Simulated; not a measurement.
# Geometry relaxation of Ba2YCu3O7 (part 2 of 3)

Ba2YCu3O7 (Pmmm, 13 atoms in the cell); DFT with PBE, PAW plane waves, spin-polarised; cutoff 420 eV, 5×5×2 k-mesh, Fermi–Dirac smearing, collinear spins. The structure derives from an entry of the Crystallography Open Database.

Geometry of the input (Å; fractional positions):
```
3.7983  0.0000  0.0000
0.0000  3.8624  0.0000
0.0000  0.0000  11.5788
O  0.5000  0.0000  0.3782
O  0.5000  0.0000  0.6218
Cu 0.0000  0.0000  0.0000
O  0.0000  0.5000  0.3768
O  0.0000  0.5000  0.6232
Cu 0.0000  0.0000  0.3547
Cu 0.0000  0.0000  0.6453
Y  0.5000  0.5000  0.5000
Ba 0.5000  0.5000  0.1850
Ba 0.5000  0.5000  0.8150
O  0.0000  0.0000  0.1606
O  0.0000  0.0000  0.8394
O  0.0000  0.5000  0.0000
```

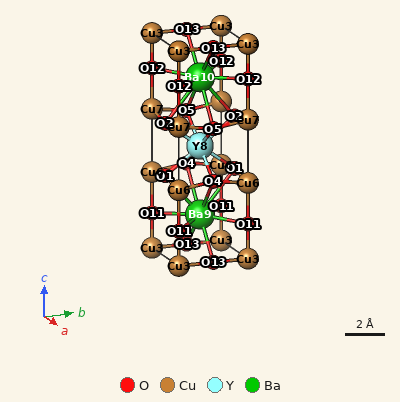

The geometry at step 4 of the log (ball-and-stick view of the cell of the calculation, seen slightly off an axis; atoms are numbered from 1 in the order of the input).

### The program's output, continued
```
SCF iter   1: F=—  HF=-39602.475951 eV  |F-HF|=—  |Δ(HF+E_count)|=         —  Δρ=2.61e-2 (↑2.61e-2 ↓2.60e-2)  dr2=1.37e1  dr2_m=1.22e-3  M=-0.000 μB ∫|m|=0.002 μB  β_m=0.30  ethr=3.10e-3  ⟨swp⟩=5.2  Hψ=8776  notcnv=0  defer=122
preconditioner: auto → Kerker (q_TF=auto, 2.609 Å⁻¹)  [metal: Δε(μ)=0.107 eV  Ē_g=12.994 eV  σ=0.100 eV  W_gap=0.26  n_scr=56 (ndim 8)  ℏωp=29.1 eV  f_vac=0.002  D(μ)=2.74/eV (n_scr^D=10)]
spin=Collinear: Kerker preconditioning applied to the charge; magnetization (m = ρ↑ − ρ↓) channel mixes plain (no charge-response kernel on spin).
SCF iter   2: F=—  HF=-39602.032469 eV  |F-HF|=—  |Δ(HF+E_count)|=   4.43e-1  Δρ=1.69e-2 (↑1.69e-2 ↓1.69e-2)  dr2=2.11e0  dr2_m=5.96e-4  M=0.000 μB ∫|m|=0.001 μB  β_m=0.26  ethr=3.10e-3  ⟨swp⟩=2.2  Hψ=4641  notcnv=0  defer=198
SCF iter   3: F=—  HF=-39601.844441 eV  |F-HF|=—  |Δ(HF+E_count)|=   1.88e-1  Δρ=8.82e-3 (↑8.82e-3 ↓8.80e-3)  dr2=4.09e0  dr2_m=3.86e-4  M=-0.000 μB ∫|m|=0.001 μB  β_m=0.26  ethr=1.62e-3  ⟨swp⟩=2.0  Hψ=4573  notcnv=0  defer=192
SCF iter   4: F=—  HF=-39601.618652 eV  |F-HF|=—  |Δ(HF+E_count)|=   2.26e-1  Δρ=6.60e-3 (↑6.60e-3 ↓6.60e-3)  dr2=6.14e-1  dr2_m=2.43e-6  M=-0.000 μB ∫|m|=0.000 μB  β_m=0.42  ethr=1.62e-3  ⟨swp⟩=2.7  Hψ=3157  notcnv=0  defer=192
SCF iter   5: F=—  HF=-39601.553558 eV  |F-HF|=—  |Δ(HF+E_count)|=   6.51e-2  Δρ=4.96e-3 (↑4.96e-3 ↓4.96e-3)  dr2=7.33e-1  dr2_m=3.02e-6  M=0.000 μB ∫|m|=0.000 μB  β_m=0.43  ethr=4.72e-4  ⟨swp⟩=2.0  Hψ=5856  notcnv=0  defer=200
SCF iter   6: F=—  HF=-39601.495386 eV  |F-HF|=—  |Δ(HF+E_count)|=   5.82e-2  Δρ=3.48e-3 (↑3.48e-3 ↓3.47e-3)  dr2=3.04e-1  dr2_m=2.83e-5  M=0.000 μB ∫|m|=0.000 μB  β_m=0.41  ethr=4.72e-4  ⟨swp⟩=2.3  Hψ=3638  notcnv=0  defer=198
SCF iter   7: F=—  HF=-39601.469389 eV  |F-HF|=—  |Δ(HF+E_count)|=   2.60e-2  Δρ=1.56e-3 (↑1.56e-3 ↓1.55e-3)  dr2=4.99e-2  dr2_m=3.26e-5  M=0.000 μB ∫|m|=0.000 μB  β_m=0.57  ethr=2.34e-4  ⟨swp⟩=2.1  Hψ=3486  notcnv=0  defer=214
SCF iter   8: F=—  HF=-39601.469959 eV  |F-HF|=—  |Δ(HF+E_count)|=   5.70e-4  Δρ=2.40e-3 (↑2.40e-3 ↓2.40e-3)  dr2=6.13e-2  dr2_m=1.72e-7  M=0.000 μB ∫|m|=0.000 μB  β_m=0.56  ethr=3.84e-5  ⟨swp⟩=2.4  Hψ=4476  notcnv=0  defer=214
SCF iter   9: F=—  HF=-39601.468693 eV  |F-HF|=—  |Δ(HF+E_count)|=   1.27e-3  Δρ=1.85e-3 (↑1.85e-3 ↓1.85e-3)  dr2=4.34e-2  dr2_m=1.68e-6  M=0.000 μB ∫|m|=0.000 μB  β_m=0.58  ethr=3.84e-5  ⟨swp⟩=1.1  Hψ=2728  notcnv=0  defer=214
SCF iter  10: F=—  HF=-39601.465780 eV  |F-HF|=—  |Δ(HF+E_count)|=   2.91e-3  Δρ=4.50e-4 (↑4.50e-4 ↓4.50e-4)  dr2=4.66e-3  dr2_m=8.21e-8  M=0.000 μB ∫|m|=0.000 μB  β_m=0.70  ethr=3.34e-5  ⟨swp⟩=1.2  Hψ=2661  notcnv=0  defer=214
SCF iter  11: F=—  HF=-39601.465545 eV  |F-HF|=—  |Δ(HF+E_count)|=   2.34e-4  Δρ=1.48e-4 (↑1.48e-4 ↓1.48e-4)  dr2=4.66e-4  dr2_m=3.03e-9  M=0.000 μB ∫|m|=0.000 μB  β_m=0.83  ethr=3.58e-6  ⟨swp⟩=1.6  Hψ=2903  notcnv=0  defer=222
SCF iter  12: F=—  HF=-39601.465697 eV  |F-HF|=—  |Δ(HF+E_count)|=   1.52e-4  Δρ=5.59e-4 (↑5.59e-4 ↓5.59e-4)  dr2=1.82e-3  dr2_m=3.53e-10  M=0.000 μB ∫|m|=0.000 μB  β_m=0.83  ethr=3.58e-7  ⟨swp⟩=2.0  Hψ=5096  notcnv=0  defer=222
SCF iter  13: F=—  HF=-39601.465514 eV  |F-HF|=—  |Δ(HF+E_count)|=   1.83e-4  Δρ=2.49e-4 (↑2.49e-4 ↓2.49e-4)  dr2=3.49e-4  dr2_m=5.37e-9  M=-0.000 μB ∫|m|=0.000 μB  β_m=0.64  ethr=3.58e-7  ⟨swp⟩=2.0  Hψ=5086  notcnv=0  defer=222
SCF iter  14: F=—  HF=-39601.465480 eV  |F-HF|=—  |Δ(HF+E_count)|=   3.43e-5  Δρ=5.87e-5 (↑5.87e-5 ↓5.87e-5)  dr2=2.25e-5  dr2_m=4.08e-10  M=-0.000 μB ∫|m|=0.000 μB  β_m=0.74  ethr=2.69e-7  ⟨swp⟩=2.0  Hψ=5024  notcnv=0  defer=222
SCF iter  15: F=—  HF=-39601.465483 eV  |F-HF|=—  |Δ(HF+E_count)|=   2.60e-6  Δρ=5.29e-5 (↑5.29e-5 ↓5.29e-5)  dr2=1.53e-5  dr2_m=1.37e-10  M=-0.000 μB ∫|m|=0.000 μB  β_m=0.61  ethr=7.47e-9  ⟨swp⟩=18.9  Hψ=29524  notcnv=0
iter 16 did not close the SCF: its close was put off until two iterations running show no level that it waits for move by more than its bar (scf_convergence_deferred on its scf_iter line)
SCF iter  16: F=-39601.465480 eV  HF=-39601.465481 eV  |F-HF|=1.57e-6  |Δ(HF+E_count)|=   1.70e-6  Δρ=1.39e-5 (↑1.39e-5 ↓1.39e-5)  dr2=2.58e-6  dr2_m=7.27e-10  M=-0.000 μB ∫|m|=0.000 μB  β_m=0.62  ethr=7.47e-9  ⟨swp⟩=9.4  Hψ=21125  notcnv=0
SCF iter  17: F=-39601.465481 eV  HF=-39601.465481 eV  |F-HF|=3.97e-8  |Δ(HF+E_count)|=   1.34e-7  Δρ=6.26e-6 (↑6.26e-6 ↓6.25e-6)  dr2=3.59e-7  dr2_m=9.28e-11  M=-0.000 μB ∫|m|=0.000 μB  ethr=1.99e-9  ⟨swp⟩=8.2  Hψ=19119  notcnv=0
the starting moments were not kept: the SCF closed with an absolute magnetisation of 9.9e-7 μB, where they sum to 3 μB in size (3 sites). That is at most 0.1 of that sum. Measured as dr2_m measures the in/out step, that magnetisation stands 1.1e-13 eV from none, at or under the dr2_threshold of 9.7e-6 eV: it is no larger than a step whose dr2_m would equal this threshold.
SCF 2 converged in 17 iterations: F = -39601.465481 eV  dr2 = 3.59e-7
[... from here on the iterations of each SCF are left out, up to the last one ...]
relax step   2: F+E_penalty+E_count = -39601.46548128 eV  Δ(F+E_penalty+E_count) = +1.428e-1 eV  max|allowed force component| = 1.170e0 eV/Å  Δτ_max = 0.1935 Å  (17 SCF iters, dr2 threshold 9.71e-6 eV, rejected (line search))
preconditioner: auto → Kerker (q_TF=auto, 2.609 Å⁻¹)  [metal: Δε(μ)=0.027 eV  Ē_g=13.130 eV  σ=0.100 eV  W_gap=0.07  n_scr=56 (ndim 8)  ℏωp=29.1 eV  f_vac=0.014  D(μ)=9.37/eV (n_scr^D=74)]
spin=Collinear: Kerker preconditioning applied to the charge; magnetization (m = ρ↑ − ρ↓) channel mixes plain (no charge-response kernel on spin).
the starting moments were not kept: the SCF closed with an absolute magnetisation of 4.0e-7 μB, where they sum to 3 μB in size (3 sites). That is at most 0.1 of that sum. Measured as dr2_m measures the in/out step, that magnetisation stands 1.5e-14 eV from none, at or under the dr2_threshold of 1.0e-7 eV: it is no larger than a step whose dr2_m would equal this threshold.
SCF 3 converged in 18 iterations: F = -39601.633062 eV  dr2 = 8.68e-8
relax step   3: F+E_penalty+E_count = -39601.63306230 eV  Δ(F+E_penalty+E_count) = -2.483e-2 eV  max|allowed force component| = 1.550e-1 eV/Å  Δτ_max = 0.0525 Å  (18 SCF iters, accepted)
preconditioner: auto → Kerker (q_TF=auto, 2.609 Å⁻¹)  [metal: Δε(μ)=0.172 eV  Ē_g=13.068 eV  σ=0.100 eV  W_gap=0.36  n_scr=56 (ndim 8)  ℏωp=29.1 eV  f_vac=0.013  D(μ)=2.31/eV (n_scr^D=4)]
spin=Collinear: Kerker preconditioning applied to the charge; magnetization (m = ρ↑ − ρ↓) channel mixes plain (no charge-response kernel on spin).
the starting moments were not kept: the SCF closed with an absolute magnetisation of 5.7e-6 μB, where they sum to 3 μB in size (3 sites). That is at most 0.1 of that sum. Measured as dr2_m measures the in/out step, that magnetisation stands 3.2e-12 eV from none, at or under the dr2_threshold of 1.5e-6 eV: it is no larger than a step whose dr2_m would equal this threshold.
SCF 4 converged in 13 iterations: F = -39601.633879 eV  dr2 = 2.32e-7
relax step   4: F+E_penalty+E_count = -39601.63387864 eV  Δ(F+E_penalty+E_count) = -8.163e-4 eV  max|allowed force component| = 1.752e-1 eV/Å  Δτ_max = 0.0192 Å  (13 SCF iters, dr2 threshold 1.50e-6 eV, accepted)
preconditioner: auto → Kerker (q_TF=auto, 2.609 Å⁻¹)  [metal: Δε(μ)=0.174 eV  Ē_g=13.068 eV  σ=0.100 eV  W_gap=0.36  n_scr=56 (ndim 8)  ℏωp=29.1 eV  f_vac=0.013  D(μ)=2.33/eV (n_scr^D=4)]
spin=Collinear: Kerker preconditioning applied to the charge; magnetization (m = ρ↑ − ρ↓) channel mixes plain (no charge-response kernel on spin).
the starting moments were not kept: the SCF closed with an absolute magnetisation of 2.4e-5 μB, where they sum to 3 μB in size (3 sites). That is at most 0.1 of that sum. Measured as dr2_m measures the in/out step, that magnetisation stands 1.0e-10 eV from none, at or under the dr2_threshold of 4.7e-6 eV: it is no larger than a step whose dr2_m would equal this threshold.
SCF 5 converged in 10 iterations: F = -39601.638221 eV  dr2 = 1.75e-6
relax step   5: F+E_penalty+E_count = -39601.63822050 eV  Δ(F+E_penalty+E_count) = -4.342e-3 eV  max|allowed force component| = 2.921e-2 eV/Å  Δτ_max = 0.0161 Å  (10 SCF iters, dr2 threshold 4.75e-6 eV, accepted)
iter 1 solved again at ethr=1.35e-9 eV; its pass at ethr=3.10e-3 eV (dr2=1.75e-6 eV) is discarded
SCF iter   1: F=—  HF=-39601.638222 eV  |F-HF|=—  |Δ(HF+E_count)|=         —  Δρ=1.52e-5 (↑1.52e-5 ↓1.52e-5)  dr2=1.75e-6  dr2_m=2.62e-10  M=-0.000 μB ∫|m|=0.000 μB  β_m=0.30  ethr=1.35e-9  ⟨swp⟩=1.0  Hψ=6912  notcnv=0
preconditioner: auto → Kerker (q_TF=auto, 2.609 Å⁻¹)  [metal: Δε(μ)=0.172 eV  Ē_g=13.064 eV  σ=0.100 eV  W_gap=0.36  n_scr=56 (ndim 8)  ℏωp=29.1 eV  f_vac=0.013  D(μ)=2.36/eV (n_scr^D=4)]
spin=Collinear: Kerker preconditioning applied to the charge; magnetization (m = ρ↑ − ρ↓) channel mixes plain (no charge-response kernel on spin).
SCF iter   2: F=—  HF=-39601.638222 eV  |F-HF|=—  |Δ(HF+E_count)|=   7.28e-8  Δρ=4.96e-6 (↑4.96e-6 ↓4.94e-6)  dr2=2.94e-7  dr2_m=1.64e-10  M=-0.000 μB ∫|m|=0.000 μB  β_m=0.28  ethr=1.35e-9  ⟨swp⟩=2.0  Hψ=3588  notcnv=0
SCF iter   3: F=—  HF=-39601.638222 eV  |F-HF|=—  |Δ(HF+E_count)|=   2.59e-8  Δρ=4.50e-6 (↑4.50e-6 ↓4.50e-6)  dr2=4.05e-7  dr2_m=1.16e-10  M=-0.000 μB ∫|m|=0.000 μB  β_m=0.39  ethr=7.69e-11  ⟨swp⟩=8.8  Hψ=17811  notcnv=0
SCF iter   4: F=—  HF=-39601.638222 eV  |F-HF|=—  |Δ(HF+E_count)|=   1.87e-8  Δρ=1.60e-6 (↑1.60e-6 ↓1.60e-6)  dr2=1.49e-7  dr2_m=1.23e-11  M=-0.000 μB ∫|m|=0.000 μB  β_m=0.48  ethr=2.26e-10  ⟨swp⟩=1.0  Hψ=2654  notcnv=0
SCF iter   5: F=-39601.638222 eV  HF=-39601.638222 eV  |F-HF|=4.27e-8  |Δ(HF+E_count)|=   8.94e-9  Δρ=1.22e-6 (↑1.22e-6 ↓1.19e-6)  dr2=5.18e-8  dr2_m=2.94e-12  M=-0.000 μB ∫|m|=0.000 μB  ethr=7.69e-11  ⟨swp⟩=8.2  Hψ=17193  notcnv=0
the starting moments were not kept: the SCF closed with an absolute magnetisation of 1.7e-6 μB, where they sum to 3 μB in size (3 sites). That is at most 0.1 of that sum. Measured as dr2_m measures the in/out step, that magnetisation stands 4.1e-13 eV from none, at or under the dr2_threshold of 1.0e-7 eV: it is no larger than a step whose dr2_m would equal this threshold.
SCF 6 converged in 5 iterations: F = -39601.638222 eV  dr2 = 5.18e-8
relax step   6: F+E_penalty+E_count = -39601.63822186 eV  Δ(F+E_penalty+E_count) = -1.355e-6 eV  max|allowed force component| = 2.911e-2 eV/Å  Δτ_max = 0.0000 Å  (5 SCF iters, accepted)
```

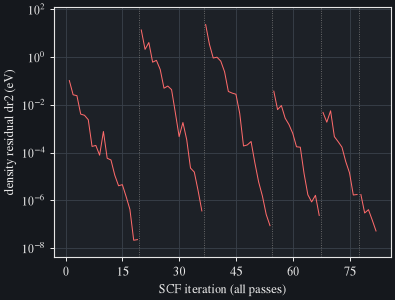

Convergence of the self-consistent field: density residual dr2 against the SCF iteration. The dotted lines part the SCF passes of the relaxation: geometry steps, rejected trials and re-solves on a re-selected basis. The 6 passes take 5 to 19 iterations each, 82 in all.

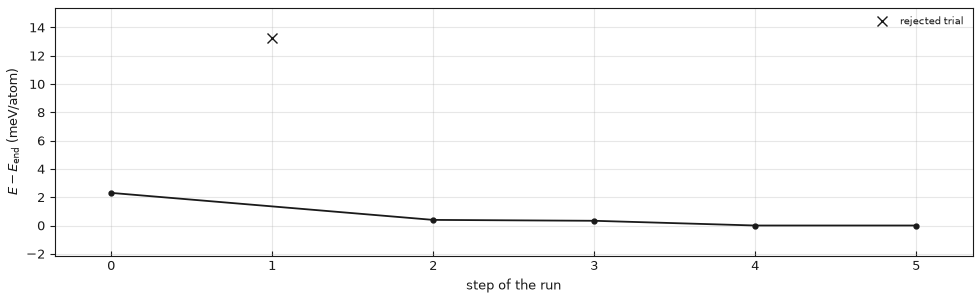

Progress of the relaxation, step by step (the first geometry is step 0 here and step 1 in the log).

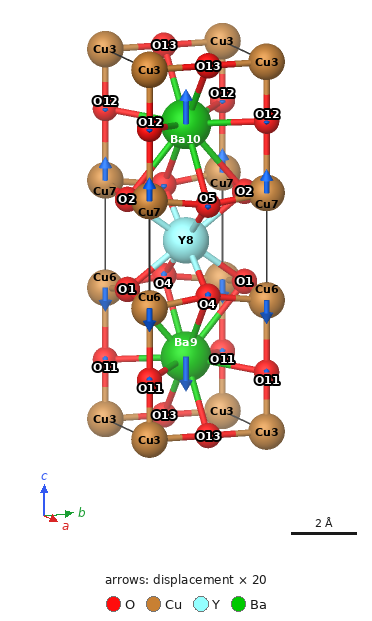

The starting structure with the displacements as blue arrows, magnified 20 times (ball-and-stick view of the cell of the calculation, seen slightly off an axis). The largest moves, 0.055 Å, are those of Ba9 and Ba10. Largest moves by element: Ba 0.055 Å, Cu 0.038 Å, O 0.008 Å. Y stays in place. The lattice vectors keep their values. Among the contacts that change: O4–Ba9 2.922 → 2.970 Å, Cu6–O11 2.247 → 2.204 Å, Ba10–O13 2.863 → 2.822 Å, O1–Ba9 2.955 → 2.995 Å. Among the angles that change: Cu7–O5–Cu7 164.9° → 162.3°, O5–Cu7–O5 164.9° → 162.3°, Ba10–O12–Ba10 168.1° → 170.6°. The space group stays Pmmm (No. 47). The energy falls by 2.3 meV per atom in 5 geometry steps. Largest force component: 0.39 eV/Å at the start, 0.029 eV/Å at the end. The line search rejected the trial step at point 1 (counted from 0) and went back. (Atoms are counted from 1 in the order of the input.)

```
SCF converged after 5 iterations
Magnetization: -0.0000 μB (65.0000 up, 65.0000 down)
Absolute magnetization: 0.0000 μB (∫|ρ↑−ρ↓|, with the PAW one-centre terms)
Spin contamination: 0.0000 ħ² per cell (⟨S²⟩ above its minimum at these occupations)
Per-site moments (μB) at R_I (Å): [(-3.193952007484215e-8, 0.7936242846319359), (-3.193952010997692e-8, 0.7936242846319358), (1.1820072589631141e-7, 0.769509907774729), (-2.131687293722019e-8, 0.8062655625432051), (-2.131687291344126e-8, 0.8062655625432051), (-1.6995279362001166e-7, 0.7936242846319359), (-1.6995279359289826e-7, 0.7936242846319358), (5.627828490990302e-9, 0.9778613439219513), (5.960011237664106e-9, 1.1210224167118907), (5.960011271486883e-9, 1.121022416711891), (-8.372377198520135e-8, 0.7695099077747297), (-8.372377184885548e-8, 0.769509907774729), (2.2420444174825222e-8, 0.7966211715)]
Free energy (F): -39601.638222 eV
Harris-Foulkes:  -39601.638222 eV  (|F-HF|=4.27e-8)
Internal energy: -39601.551423 eV  (E = F + TS)
E sigma→0 (E₀):  -39601.594822 eV
Entropy (-TS):   -0.086799 eV (-6.677 meV/atom)
Fermi energy:    11.137261 eV
--- Per-component energies (eV) ---
  E_band       = -1365.770122
  E_kinetic    = 2767.316011
  E_local      = -20294.923378  (includes V_loc(G=0)·N_el)
  E_nonlocal   = 1660.265643
  E_hartree    = 8842.685319
  E_xc         = -1300.796679
  E_vxc        = -1484.406589  (∫ρ·V_xc dr)
  E_paw        = -19355.866676  (= ΣΔE_a)
  E_vpaw       = -1699.421550  (= ΣTr[D̂ρ^β])
  E_aug_tail   = 0.017962  (compensation charges beyond the density's cutoff)
  E_ewald      = -11920.249625
  E_smearing   = -0.086799  (= −TS)
  E_closure    = -0.000000  (closes the sum)
  Σ components = -39601.638222   (vs F -39601.638222, Δ=0.00e0)
--- Forces (eV/Å), atoms counted from 1 ---
  atom   1  O      0.00000000     0.00000000     0.02910538
  atom   2  O      0.00000000     0.00000000    -0.02910538
  atom   3  Cu     0.00000000     0.00000000     0.00000000
  atom   4  O      0.00000000     0.00000000     0.01564727
  atom   5  O      0.00000000     0.00000000    -0.01564727
  atom   6  Cu     0.00000000     0.00000000    -0.02719888
  atom   7  Cu     0.00000000     0.00000000     0.02719888
  atom   8  Y      0.00000000     0.00000000     0.00000000
  atom   9  Ba     0.00000000     0.00000000     0.01387288
  atom  10  Ba     0.00000000     0.00000000    -0.01387288
  atom  11  O      0.00000000     0.00000000    -0.02446599
  atom  12  O      0.00000000     0.00000000     0.02446599
  atom  13  O     -0.00000000     0.00000000     0.00000000
  max |Σ_I F_I| component: 1.04e-17 eV/Å
--- Stress (GPa, compression-positive) ---
        4.843403       0.000000       0.000000
        0.000000       5.400573       0.000000
        0.000000       0.000000       4.877822
  P = ⅓ Tr σ = 5.0406 GPa (50.406 kbar)
--- Band table (eV; the first three rows and the last of 36) ---
```

Cost: the run behind this (13 atoms in its input) took 3.5 min (wall time) on 2 threads (processor not recorded). Command: `dft run input.yaml --threads 2 --pin off --max-ram 4096MiB --backend cpu --events-out ev --progress --plain --runs-dir out`. The program was a development build.
